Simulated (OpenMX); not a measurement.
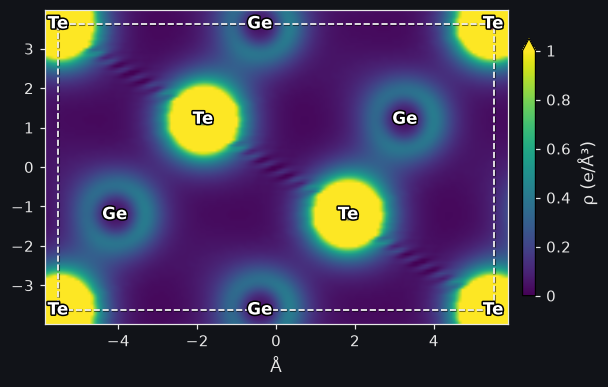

GeTe. Valence charge density (pseudo) on the (110) plane of the conventional cell.

Space group R3m; a structure from a database of computed crystals, not necessarily the ambient phase; not relaxed (largest force 0.4 eV/Å); spin-polarised.

Theory: OpenMX Kohn-Sham DFT of a periodic cell, PBE with D4, OpenMX 2013 PBE set in OpenMX.

In a pseudopotential calculation such maps are meaningful between the atoms, not at the nuclei.

```
CELL_PARAMETERS angstrom
-2.09449 3.62777 0.00000
4.18899 0.00000 0.00000
0.00000 0.00000 -11.03708
ATOMIC_POSITIONS crystal
Te 0.66667 0.33333 0.86211
Te 0.00000 0.00000 0.52878
Te 0.33333 0.66667 0.19544
Ge 0.00000 0.00000 0.99222
Ge 0.33333 0.66667 0.65889
Ge 0.66667 0.33333 0.32556
```

What does the map show?

Answer.
- Atoms in the plane: Te and Ge.
- Ge–Te (2.81 Å): the density is about 0.32 e/Å³ at the midpoint.
- The density dies away to nearly zero in the voids.

Does the calculation give a band gap?

Answer. It is gapped, with a Kohn–Sham gap of 0.72 eV on the k-point mesh, an upper bound to the gap of this method.

Run time: the OpenMX run behind this (2 atoms in its input) took 2.6 min on one thread of Arm Neoverse N1. The host was shared with other jobs, which can slow a run.
